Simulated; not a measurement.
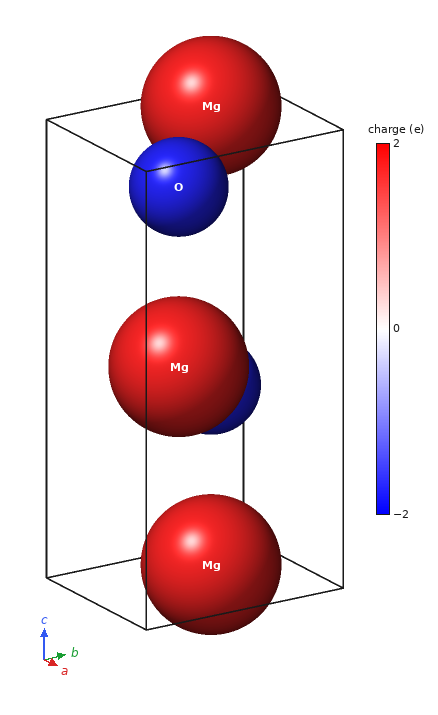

Spheres-only representation of a periodic structure, projected slightly off an axis. The lines enclose the simulation cell; boundary atoms appear with their images. The atoms of this MgO cell are coloured by their Bader charge.

Computational set-up: unnamed code, DFT PBEsol, scalar-relativistic, plane waves, PAW, a kinetic-energy cutoff of 420 eV, k-grid 12×12×6, Gaussian smearing of 0.02 eV, no spin polarisation.

### Summarise the charge transfer.

Most positive: Mg; most negative: O. Charges: about Mg +1.7 e; O -1.7 e.

The initial geometry was a structure listed in the Materials Project. Earlier steps of the study may have refined or changed the cell and positions. The program was used for an electronic-structure calculation on it.

Time and hardware: the PBEsol single point behind this (4 atoms in its input) took 50 s of wall time on one thread of Arm Neoverse V2, with a peak memory of 0.38 GiB. The host was shared, so the time is rough. The program was a development build.
